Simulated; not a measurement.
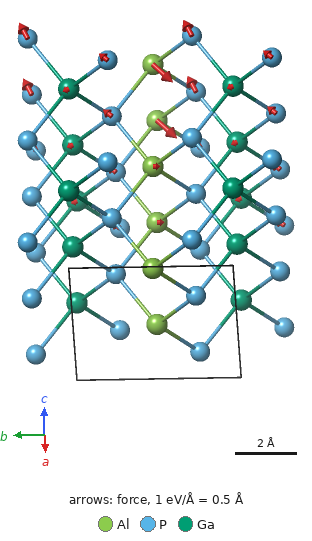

Starting geometry of a slab of composition Al₃Ga₂P₅ (cut from the P-4m2 phase) with the computed forces as red arrows. Style: ball-and-stick. Shown: the 2 × 1 repeat of the cell, outlined in the plane, without the vacuum, from a free direction.

Case: clean slab, lower half held. The slab is the (1 0 0) face of AlGaP2. 4 atoms are held fixed.

All numbers below come from DFT PBEsol, scalar-relativistic, plane waves, PAW. Settings: plane-wave cutoff 420 eV; k-point mesh 7 × 5 × 1; occupations gaussian; smearing width 0.05 eV; no spin polarisation; dipole correction; atoms relaxed in a fixed cell; force threshold 0.03 eV/Å; at most 70 steps.

Q: What follows when this structure is relaxed?

A: It isn't relaxed: the largest force vector, on an Al atom, is 1.92 eV/Å. The final displacements follow the starting forces only in part (cosine between the two patterns 0.77). After 5 accepted moves (6 points after the start) the energy has fallen by 0.684 eV per cell of the calculation. Largest force component: 1.4 eV/Å at the start, 0.014 eV/Å at the end. 1 step only repeated the SCF at the same geometry. An Al atom moves most: 0.60 Å at 44° to the normal (−c side). Largest moves by element: Al 0.60 Å, P 0.28 Å, Ga 0.11 Å. The cell doesn't change. Near-neighbour distances that change, for instance: Al–P 2.363 → 2.323 Å, Ga–P 2.361 → 2.388 Å, Al–P 2.363 → 2.385 Å. Among the angles between lasting bonds that change: Ga–P–Al 109.4° → 89.7°, Al–P–Al 109.5° → 94.1°, P–Al–P 109.5° → 123.3°. Cost: 100 s on 2 threads of Intel(R) Xeon(R) Processor @ 2.70GHz (shared host), peak memory 0.78 GiB.
